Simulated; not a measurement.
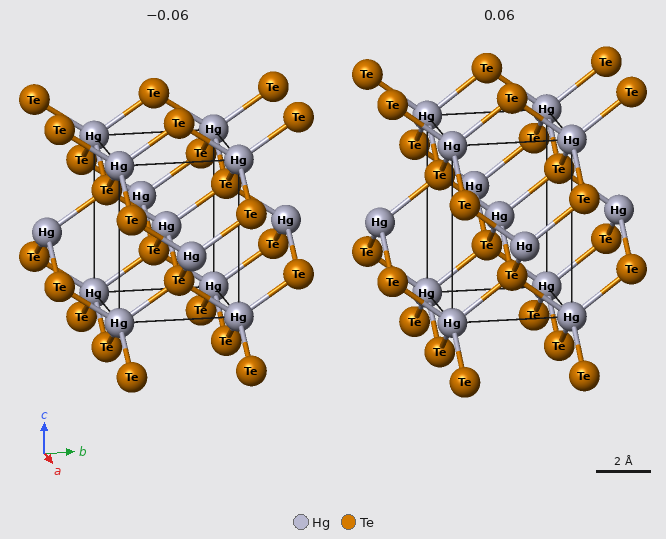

Solid HgTe (set up in F-43m), under strain along c alone (the other axes held, atoms fixed by symmetry), with energies (extrapolated to zero smearing) counted from the relaxed crystal, which is the row at zero; the cubic crystal is set up in a tetragonal cell with a = a(cubic)/√2 and c = a(cubic). The picture shows the first and the last member. Style: ball-and-stick. Shown: the cell of the calculation, slightly off an axis.

Computed with an electronic-structure code: DFT PBEsol, scalar-relativistic, plane waves, PAW. Settings: plane-wave cutoff 420 eV; k-point mesh 12 × 12 × 8; occupations gaussian; smearing width 0.1 eV; no spin polarisation.

```csv
strain,energy (meV/atom),a (Å),c (Å)
−0.06,21.12,4.604,6.121
−0.04,9.09,4.604,6.251
−0.02,2.14,4.604,6.381
0.0,0.00,4.604,6.511
0.02,?,?,?
0.04,9.03,4.604,6.772
0.06,19.68,4.604,6.902
```

Question: Estimate the missing row from the others, and compare with the calculation.

Answer: A parabola through three neighbouring rows (0.0, 0.04, 0.06) gives, with Lagrange weights, (0.3333)(0.00) + (1.0000)(9.03) + (−0.3333)(19.68) = 2.47 meV/atom. The calculation gives 2.38 meV/atom (a = 4.604 Å, c = 6.642 Å). The estimate is 0.09 meV/atom too high. From the first member to the last: Hg–Te 2.764 → 2.877 Å.

The whole series:

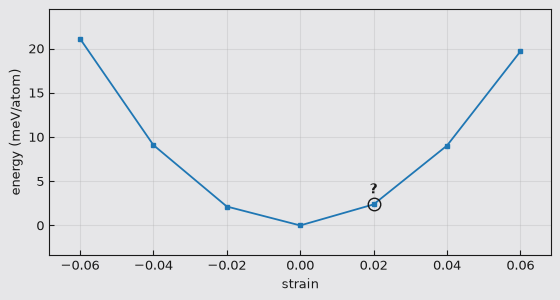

Timing: 7 of the runs behind this (PBEsol single point; inputs of 4 atoms) needed 69 s to 1.8 min of wall time each (median 76 s), on one thread of Arm Neoverse V2. Launch command: `dft run input.yaml --threads 1 --pin off --max-ram 2560MiB --backend cpu --events-out ev --progress --plain --runs-dir out`. The hosts were shared, and the program was a development build.
